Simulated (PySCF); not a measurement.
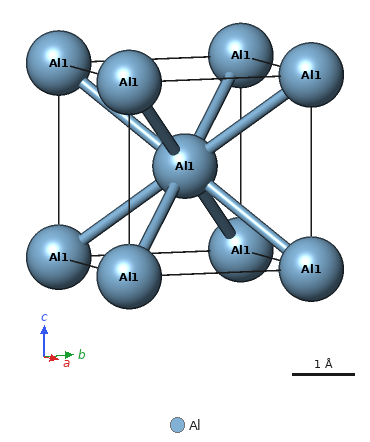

The input geometry (ball-and-stick view of the cell 2 times as large as that of the calculation, set on its symmetry axes, seen slightly off an axis; atoms are numbered from 1 in the order of the input). An atom can appear more than once, as a periodic image.

# Run report: Al, band-structure run

Al (1 atom in the cell), computed with Kohn-Sham DFT of a periodic cell in Gaussian orbitals, TPSS, DZVP-MOLOPT-SR/GTH-PBE, no spin polarisation (PySCF 2.14.0).

The structure derives from a Materials Project entry. It belongs to a series of runs on one base structure; here: functional = TPSS.

Input:
```python
import json
import numpy as np
from pyscf.pbc import gto, scf, dft, df
from pyscf.pbc.tools import pyscf_ase
import spglib
from ase import Atoms
from ase.io import read

conv = read('Al.cif')
a, x, z = spglib.find_primitive((conv.cell[:], conv.get_scaled_positions(), conv.numbers), symprec=1e-4)
atoms = Atoms(z, cell=a, scaled_positions=x, pbc=True)
cell = pyscf_ase.cell_from_ase(atoms)
cell.basis = 'DZVP-MOLOPT-SR-GTH-q3'
cell.pseudo = 'GTH-PBE-q3'
cell.ke_cutoff = 50  # hartree
cell.exp_to_discard = 0.02
cell.precision = 1e-08
cell.max_memory = 5880  # MB
cell.verbose = 4
cell.build()

res = {}
kpts = cell.make_kpts([8, 8, 8])
mf = dft.KRKS(cell, kpts, xc='tpss')
mf = mf.multigrid_numint()
mf = mf.smearing(sigma=0.00183747, method='fermi')  # hartree
mf.conv_tol = 1e-07
mf.max_cycle = 60

atoms.calc = pyscf_ase.PySCF(method=mf)
print('ASE energy = %.8f eV' % atoms.get_potential_energy())
mf = atoms.calc.method_scan
res.update(converged=bool(mf.converged), e_tot=mf.e_tot, nelec=cell.nelectron, nao=cell.nao, mesh=list(map(int, cell.mesh)), a=cell.lattice_vectors().tolist(), coords=cell.atom_coords().tolist(),
           mo_energy=[np.real(x).tolist() for x in mf.mo_energy], mo_occ=[np.real(x).tolist() for x in mf.mo_occ])
res.update(e_free=mf.e_free, e_zero=mf.e_zero)
res.update(kpts=cell.get_scaled_kpts(kpts).tolist())
res['parts'] = {k: float(np.real(v)) for k, v in mf.scf_summary.items() if np.isscalar(v)}
json.dump(res, open('results.json', 'w'))
if not mf.converged:
    raise SystemExit('SCF not converged')

print('levels (eV)')
for i, kp in enumerate(res['kpts'][:40]):
    print('k %7.4f %7.4f %7.4f  ' % tuple(kp), ' '.join('%.3f' % (x * 27.211386) for x in res['mo_energy'][i][:7]))

# Mulliken populations
dm, s = np.asarray(mf.make_rdm1()), np.asarray(mf.get_ovlp())
sites = cell.aoslice_by_atom()[:, 2:]
tot = np.einsum('kij,kji->i', dm, s).real / len(kpts)
res['mulliken'] = [cell.atom_charge(i) - tot[a0:a1].sum() for i, (a0, a1) in enumerate(sites)]
print('Mulliken charges', np.round(res['mulliken'], 5))

path = pyscf_ase.bandpath(cell, npoints=40)
scaled = path.kpts
e_kn = mf.get_bands(cell.get_abs_kpts(scaled))[0]
res.update(band_k=np.asarray(scaled).tolist(), bands=np.asarray(e_kn).real.tolist())
for kp, e in zip(scaled, np.asarray(e_kn).real):
    print('k %7.4f %7.4f %7.4f  ' % tuple(kp), ' '.join('%8.3f' % (x * 27.211386) for x in e[:8]))
res['done'] = True
json.dump(res, open('results.json', 'w'))
```

File Al.cif:
```
data_Al
_cell_length_a 3.18243738
_cell_length_b 3.18243738
_cell_length_c 3.18243738
_cell_angle_alpha 90.00000000
_cell_angle_beta 90.00000000
_cell_angle_gamma 90.00000000
_space_group_name_H-M_alt 'Im-3m'
_space_group_name_Hall '-I 4 2 3'
_space_group_IT_number 229
loop_
_space_group_symop_operation_xyz
'x,y,z'
'-x,-y,-z'
'-y,x,z'
'y,-x,-z'
'-x,-y,z'
'x,y,-z'
'y,-x,z'
'-y,x,-z'
'x,-y,-z'
'-x,y,z'
'-y,-x,-z'
'y,x,z'
'-x,y,-z'
'x,-y,z'
'y,x,-z'
'-y,-x,z'
'z,x,y'
'-z,-x,-y'
'z,-y,x'
'-z,y,-x'
'z,-x,-y'
'-z,x,y'
'z,y,-x'
'-z,-y,x'
'-z,x,-y'
'z,-x,y'
'-z,-y,-x'
'z,y,x'
'-z,-x,y'
'z,x,-y'
'-z,y,x'
'z,-y,-x'
'y,z,x'
'-y,-z,-x'
'x,z,-y'
'-x,-z,y'
'-y,z,-x'
'y,-z,x'
'-x,z,y'
'x,-z,-y'
'-y,-z,x'
'y,z,-x'
'-x,-z,-y'
'x,z,y'
'y,-z,-x'
'-y,z,x'
'x,-z,y'
'-x,z,-y'
'x+1/2,y+1/2,z+1/2'
'-x+1/2,-y+1/2,-z+1/2'
'-y+1/2,x+1/2,z+1/2'
'y+1/2,-x+1/2,-z+1/2'
'-x+1/2,-y+1/2,z+1/2'
'x+1/2,y+1/2,-z+1/2'
'y+1/2,-x+1/2,z+1/2'
'-y+1/2,x+1/2,-z+1/2'
'x+1/2,-y+1/2,-z+1/2'
'-x+1/2,y+1/2,z+1/2'
'-y+1/2,-x+1/2,-z+1/2'
'y+1/2,x+1/2,z+1/2'
'-x+1/2,y+1/2,-z+1/2'
'x+1/2,-y+1/2,z+1/2'
'y+1/2,x+1/2,-z+1/2'
'-y+1/2,-x+1/2,z+1/2'
'z+1/2,x+1/2,y+1/2'
'-z+1/2,-x+1/2,-y+1/2'
'z+1/2,-y+1/2,x+1/2'
'-z+1/2,y+1/2,-x+1/2'
'z+1/2,-x+1/2,-y+1/2'
'-z+1/2,x+1/2,y+1/2'
'z+1/2,y+1/2,-x+1/2'
'-z+1/2,-y+1/2,x+1/2'
'-z+1/2,x+1/2,-y+1/2'
'z+1/2,-x+1/2,y+1/2'
'-z+1/2,-y+1/2,-x+1/2'
'z+1/2,y+1/2,x+1/2'
'-z+1/2,-x+1/2,y+1/2'
'z+1/2,x+1/2,-y+1/2'
'-z+1/2,y+1/2,x+1/2'
'z+1/2,-y+1/2,-x+1/2'
'y+1/2,z+1/2,x+1/2'
'-y+1/2,-z+1/2,-x+1/2'
'x+1/2,z+1/2,-y+1/2'
'-x+1/2,-z+1/2,y+1/2'
'-y+1/2,z+1/2,-x+1/2'
'y+1/2,-z+1/2,x+1/2'
'-x+1/2,z+1/2,y+1/2'
'x+1/2,-z+1/2,-y+1/2'
'-y+1/2,-z+1/2,x+1/2'
'y+1/2,z+1/2,-x+1/2'
'-x+1/2,-z+1/2,-y+1/2'
'x+1/2,z+1/2,y+1/2'
'y+1/2,-z+1/2,-x+1/2'
'-y+1/2,z+1/2,x+1/2'
'x+1/2,-z+1/2,y+1/2'
'-x+1/2,z+1/2,-y+1/2'
loop_
_atom_site_label
_atom_site_type_symbol
_atom_site_symmetry_multiplicity
_atom_site_Wyckoff_symbol
_atom_site_fract_x
_atom_site_fract_y
_atom_site_fract_z
_atom_site_occupancy
Al1 Al 2 a 0.0000000000 0.0000000000 0.0000000000 1
```

Launch command:
```bash
OMP_NUM_THREADS=4 python -u run.py > log
```

Log:
```
UserWarning: Electron number 3 and spin 0 are not consistent in cell

  warnings.warn('Electron number %d and spin %d are not consistent '
Discarded 0 diffused primitive functions, 0 contracted functions

PySCF version 2.14.0

[INPUT] verbose = 4
[INPUT] num. atoms = 1
[INPUT] num. electrons = 3
[INPUT] charge = 0
[INPUT] spin (= nelec alpha-beta = 2S) = 0
[INPUT] symmetry False subgroup None
[INPUT] Mole.unit = angstrom
[INPUT] Symbol           X                Y                Z      unit          X                Y                Z       unit  Magmom
[INPUT]  1 Al     0.000000000000   0.000000000000   0.000000000000 AA    0.000000000000   0.000000000000   0.000000000000 Bohr   0.0

nuclear repulsion = -2.72310066007957
number of shells = 3
number of NR pGTOs = 36
number of NR cGTOs = 13
basis = DZVP-MOLOPT-SR-GTH-q3
ecp = {}
lattice vectors  a1 [-3.006967528, 3.006967528, 3.006967528]
                 a2 [3.006967528, -3.006967528, 3.006967528]
                 a3 [3.006967528, 3.006967528, -3.006967528]
dimension = 3
low_dim_ft_type = None
Cell volume = 108.754
exp_to_discard = 0.02
rcut = 27.229878652853927 (nimgs = [7 7 7])
precision = 1e-08
pseudo = GTH-PBE-q3
ke_cutoff = 50
    = [19 19 19] mesh (6859 PWs)
Create scanner for <class 'pyscf.pbc.scf.smearing.SmearingKRKS'>
Set new lattice vectors
[[-1.59121869  1.59121869  1.59121869]
 [ 1.59121869 -1.59121869  1.59121869]
 [ 1.59121869  1.59121869 -1.59121869]]
New geometry
   1 Al     0.000000000000   0.000000000000   0.000000000000 AA    0.000000000000   0.000000000000   0.000000000000 Bohr
Discarded 0 diffused primitive functions, 0 contracted functions

******** <class 'pyscf.scf.hf.SmearingKRKS_Scanner'> ********
method = SmearingKRKS_Scanner
initial guess = minao
damping factor = 0
level_shift factor = 0
DIIS = <class 'pyscf.scf.diis.CDIIS'>
diis_start_cycle = 1
diis_space = 8
diis_damp = 0
SCF conv_tol = 1e-07
SCF conv_tol_grad = None
SCF max_cycles = 60
direct_scf = True
direct_scf_tol = 1e-13

******** PBC SCF flags ********
N kpts = 512
Exchange divergence treatment (exxdiv) = ewald
    madelung (= occupied orbital energy shift) = 0.07564168500221069
    Total energy shift due to Ewald probe charge = -1/2 * Nelec*madelung = -0.113462527503
Smearing method = fermi
DF object = <pyscf.pbc.df.fft.FFTDF object>
XC functionals = tpss
small_rho_cutoff = 0
Uniform grid, mesh = [19 19 19]
Set gradient conv threshold to 0.000316228
nelec by numeric integration = 3.0000000000000004
init E= -2.08586776798484
    sigma = 0.00183747  Optimized mu = 0.310696379501  entropy = 0.153666553614
nelec by numeric integration = 3.000000000000021
    Total E(T) = -2.06380937896161  Free energy = -2.06409173664388  E0 = -2.06395055780274
cycle= 1 E= -2.06380937896161  delta_E= 0.0221  |g|= 0.364  |ddm|= 43.5
    sigma = 0.00183747  Optimized mu = 0.308910222818  entropy = 0.163048018126
nelec by numeric integration = 3.00000000000002
    Total E(T) = -2.0638405399747  Free energy = -2.06414013581657  E0 = -2.06399033789563
cycle= 2 E= -2.0638405399747  delta_E= -3.12e-05  |g|= 0.0118  |ddm|= 1.88
    sigma = 0.00183747  Optimized mu = 0.308908017841  entropy = 0.163317668589
nelec by numeric integration = 3.0000000000000178
    Total E(T) = -2.06384009050503  Free energy = -2.06414018182153  E0 = -2.06399013616328
cycle= 3 E= -2.06384009050503  delta_E= 4.49e-07  |g|= 6.16e-05  |ddm|= 0.0541
    sigma = 0.00183747  Optimized mu = 0.308907940596  entropy = 0.163313741834
nelec by numeric integration = 3.0000000000000195
    Total E(T) = -2.06384009772407  Free energy = -2.06414018182528  E0 = -2.06399013977468
cycle= 4 E= -2.06384009772407  delta_E= -7.22e-09  |g|= 3.6e-06  |ddm|= 0.000925
    sigma = 0.00183747  Optimized mu = 0.308907937677  entropy = 0.163313837745
nelec by numeric integration = 3.00000000000002
    Total E(T) = -2.06384009754785  Free energy = -2.06414018182529  E0 = -2.06399013968657
Extra cycle  E= -2.06384009754785  delta_E= 1.76e-10  |g|= 1.36e-07  |ddm|= 3.4e-05
converged SCF energy = -2.06384009754785
ASE energy = -56.15994958 eV
levels (eV)
k  0.0000  0.0000  0.0000   -3.066 21.933 21.933 21.933 23.542 23.542 23.542
k  0.0000  0.0000  0.1250   -2.619 18.293 19.991 20.978 22.619 24.877 25.511
k  0.0000  0.0000  0.2500   -1.271 12.747 18.219 19.060 20.782 22.926 27.638
k  0.0000 -0.0000  0.3750   0.963 8.006 17.168 17.545 19.419 21.652 29.198
k  0.0000  0.0000  0.5000   3.805 4.339 16.821 17.005 18.956 21.177 30.221
k  0.0000  0.0000  0.6250   0.963 8.006 17.168 17.545 19.419 21.652 29.198
k  0.0000 -0.0000  0.7500   -1.271 12.747 18.219 19.060 20.782 22.926 27.638
k  0.0000  0.0000  0.8750   -2.619 18.293 19.991 20.978 22.619 24.877 25.511
k  0.0000  0.1250  0.0000   -2.619 18.293 19.991 20.978 22.619 24.877 25.511
k  0.0000  0.1250  0.1250   -1.724 15.590 15.880 19.071 23.205 23.839 26.664
k  0.0000  0.1250  0.2500   0.070 10.569 13.992 17.451 22.128 23.975 27.482
k  0.0000  0.1250  0.3750   2.726 6.276 13.110 16.600 21.248 24.039 28.688
k -0.0000  0.1250  0.5000   2.726 6.276 13.110 16.600 21.248 24.039 28.688
k  0.0000  0.1250  0.6250   0.070 10.569 13.992 17.451 22.128 23.975 27.482
k  0.0000  0.1250  0.7500   -1.724 15.590 15.880 19.071 23.205 23.839 26.664
k  0.0000  0.1250  0.8750   -2.619 18.293 19.991 20.978 22.619 24.877 25.511
k  0.0000  0.2500  0.0000   -1.271 12.747 18.219 19.060 20.782 22.926 27.638
k  0.0000  0.2500  0.1250   0.070 10.569 13.992 17.451 22.128 23.975 27.482
k  0.0000  0.2500  0.2500   2.290 8.940 9.682 16.230 23.976 23.999 28.663
k  0.0000  0.2500  0.3750   5.081 5.650 8.945 15.805 23.710 25.855 27.080
k  0.0000  0.2500  0.5000   2.290 8.940 9.682 16.230 23.976 23.999 28.663
k  0.0000  0.2500  0.6250   0.070 10.569 13.992 17.451 22.128 23.975 27.482
k  0.0000  0.2500  0.7500   -1.271 12.747 18.219 19.060 20.782 22.926 27.638
k  0.0000  0.2500  0.8750   -1.724 15.590 15.880 19.071 23.205 23.839 26.664
k  0.0000  0.3750 -0.0000   0.963 8.006 17.168 17.545 19.419 21.652 29.198
k  0.0000  0.3750  0.1250   2.726 6.276 13.110 16.600 21.248 24.039 28.688
k  0.0000  0.3750  0.2500   5.081 5.650 8.945 15.805 23.710 25.855 27.080
k  0.0000  0.3750  0.3750   5.081 5.650 8.945 15.805 23.710 25.855 27.080
k  0.0000  0.3750  0.5000   2.726 6.276 13.110 16.600 21.248 24.039 28.688
k  0.0000  0.3750  0.6250   0.963 8.006 17.168 17.545 19.419 21.652 29.198
k  0.0000  0.3750  0.7500   0.070 10.569 13.992 17.451 22.128 23.975 27.482
k  0.0000  0.3750  0.8750   0.070 10.569 13.992 17.451 22.128 23.975 27.482
k  0.0000  0.5000  0.0000   3.805 4.339 16.821 17.005 18.956 21.177 30.221
k  0.0000  0.5000  0.1250   2.726 6.276 13.110 16.600 21.248 24.039 28.688
k  0.0000  0.5000  0.2500   2.290 8.940 9.682 16.230 23.976 23.999 28.663
k  0.0000  0.5000  0.3750   2.726 6.276 13.110 16.600 21.248 24.039 28.688
k  0.0000  0.5000  0.5000   3.805 4.339 16.821 17.005 18.956 21.177 30.221
k  0.0000  0.5000  0.6250   2.726 6.276 13.110 16.600 21.248 24.039 28.688
k  0.0000  0.5000  0.7500   2.290 8.940 9.682 16.230 23.976 23.999 28.663
k -0.0000  0.5000  0.8750   2.726 6.276 13.110 16.600 21.248 24.039 28.688
Mulliken charges [-0.]
nelec by numeric integration = 3.00000000000002
k  0.0000  0.0000  0.0000     -3.066   21.933   21.933   21.933   23.542   23.542   23.542   26.555
k  0.0625 -0.0625  0.0625     -2.842   20.148   20.148   22.192   22.570   24.981   24.981   25.278
k  0.1250 -0.1250  0.1250     -2.169   17.677   17.677   20.555   22.271   22.975   26.501   26.501
k  0.1875 -0.1875  0.1875     -1.045   15.389   15.389   18.449   18.949   24.304   27.631   27.631
k  0.2500 -0.2500  0.2500      0.523   13.507   13.507   16.121   16.606   26.196   27.108   28.760
k  0.3125 -0.3125  0.3125      2.518   12.067   12.067   13.997   15.116   23.564   28.612   30.170
k  0.3750 -0.3750  0.3750      4.917   11.053   11.053   12.550   14.011   19.626   31.307   31.888
k  0.4375 -0.4375  0.4375      7.674   10.450   10.450   11.713   13.170   15.715   33.627   33.662
k  0.5000 -0.5000  0.5000     10.250   10.250   10.250   11.439   11.439   14.021   34.580   34.580
k  0.4000 -0.4000  0.5000      8.174    8.671   10.506   12.439   14.325   15.508   32.214   33.574
k  0.3000 -0.3000  0.5000      6.256    6.865   11.279   13.481   18.370   18.692   27.875   32.095
k  0.2000 -0.2000  0.5000      4.892    5.485   12.579   14.950   21.767   22.902   23.646   30.312
k  0.1000 -0.1000  0.5000      4.076    4.628   14.434   17.032   19.992   22.776   27.530   29.607
k  0.0000  0.0000  0.5000      3.805    4.339   16.821   17.005   18.956   21.177   30.221   31.328
k  0.0000  0.0000  0.4000      1.513    7.159   17.043   17.352   19.252   21.485   29.493   30.455
k  0.0000  0.0000  0.3000     -0.482   10.748   17.713   18.357   20.137   22.338   28.334   28.612
k  0.0000  0.0000  0.2000     -1.918   14.897   18.841   19.840   21.518   23.625   26.710   27.404
k  0.0000  0.0000  0.1000     -2.780   19.347   20.427   21.298   22.930   24.850   25.602   25.604
k  0.0000  0.0000  0.0000     -3.066   21.933   21.933   21.933   23.542   23.542   23.542   26.555
k  0.0312  0.0312  0.0312     -2.899   20.473   20.940   20.940   23.924   23.924   25.040   26.330
k  0.0625  0.0625  0.0625     -2.398   18.398   18.540   18.540   24.627   24.627   25.957   25.957
k  0.0938  0.0938  0.0938     -1.560   15.741   15.741   16.263   25.535   25.535   26.083   26.083
k  0.1250  0.1250  0.1250     -0.382   13.298   13.298   14.229   26.405   26.405   27.074   27.074
k  0.1562  0.1562  0.1562      1.126   11.263   11.263   12.399   27.405   27.405   28.534   28.534
k  0.1875  0.1875  0.1875      2.949    9.584    9.584   10.820   28.665   28.665   30.020   30.020
k  0.2188  0.2188  0.2188      5.056    8.239    8.239    9.537   30.045   30.045   31.220   31.220
k  0.2500  0.2500  0.2500      7.219    7.219    7.219    8.789   30.821   30.821   32.221   32.221
k  0.2812  0.1562  0.2812      6.523    6.523    7.497   10.528   29.669   29.984   29.984   33.295
k  0.3125  0.0625  0.3125      6.148    6.148    7.180   13.477   26.891   27.765   27.765   33.936
k  0.3438 -0.0312  0.3438      6.094    6.094    7.135   16.824   24.287   24.748   24.748   34.168
k  0.3750 -0.1250  0.3750      6.360    6.360    7.407   19.900   21.509   21.509   22.781   34.220
k  0.4062 -0.2188  0.4062      6.947    6.947    7.980   18.386   18.386   18.736   25.740   34.239
k  0.4375 -0.3125  0.4375      7.858    7.858    8.798   15.534   15.534   16.606   29.437   34.303
k  0.4688 -0.4062  0.4688      9.085    9.085    9.727   13.050   13.050   14.828   32.858   34.455
k  0.5000 -0.5000  0.5000     10.250   10.250   10.250   11.439   11.439   14.021   34.580   34.580
k  0.2500  0.2500  0.2500      7.219    7.219    7.219    8.789   30.821   30.821   32.221   32.221
k  0.1875  0.1875  0.3125      5.722    6.281    9.151   10.123   29.084   29.686   30.732   32.181
k  0.1250  0.1250  0.3750      4.656    5.227   11.514   12.362   25.943   26.428   30.518   31.780
k  0.0625  0.0625  0.4375      4.018    4.562   14.307   14.956   22.424   22.888   30.307   31.409
k  0.0000  0.0000  0.5000      3.805    4.339   16.821   17.005   18.956   21.177   30.221   31.328
```

Summary:

```tsv
quantity	value
outcome	converged
space group (tolerance 0.01 Å)	Im-3m (229)
electrons treated	3
free energy	−56.1681 eV
total energy	−56.1600 eV
Fermi energy	8.406 eV
gap on the k-point mesh	none (metallic)
hardware	4 threads of Intel Xeon @ 2.50GHz (Skylake/Cascade Lake), 189 GiB of memory available, shared host
wall time	4 min (CPU time 15 min)
peak memory	5.4 GiB
```
